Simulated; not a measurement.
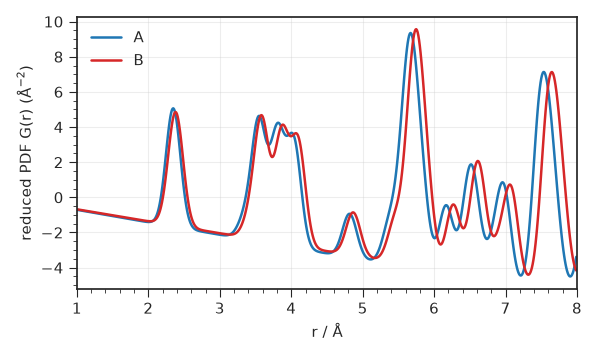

Each curve is a calculated X-ray PDF: distances of the static structure, each pair weighted by the product of the atomic numbers (X-ray weights at Q = 0), broadened by Gaussians with σ = 0.10 Å. Both curves are of Si in space group Ia-3, for two cells of different size. A: the end point of a relaxation with DFT, LDA (PW92), plane waves (420 eV) with PAW, scalar-relativistic; B: the input geometry of an electronic-structure calculation (not necessarily at equilibrium).

**How does the volume of B compare with that of A?**

Cell B is larger: the volume of B is 4.2 % above that of A (17.70 and 18.45 Å³ per atom), a mean linear change of 1.4 %. The shortest distance is 2.327 Å in A and 2.341 Å in B.

**Give both cells.**

Cell A: a = 6.567 Å, b = 6.567 Å, c = 6.567 Å, α = 90.00°, β = 90.00°, γ = 90.00°
Cell B: a = 6.659 Å, b = 6.659 Å, c = 6.659 Å, α = 90.00°, β = 90.00°, γ = 90.00°

Cost: of two timed runs behind this (inputs of 8 atoms), the shorter needed 2.9 s of wall time and the longer 6.5 s, on 2 threads (processor not recorded). The program was a development build.
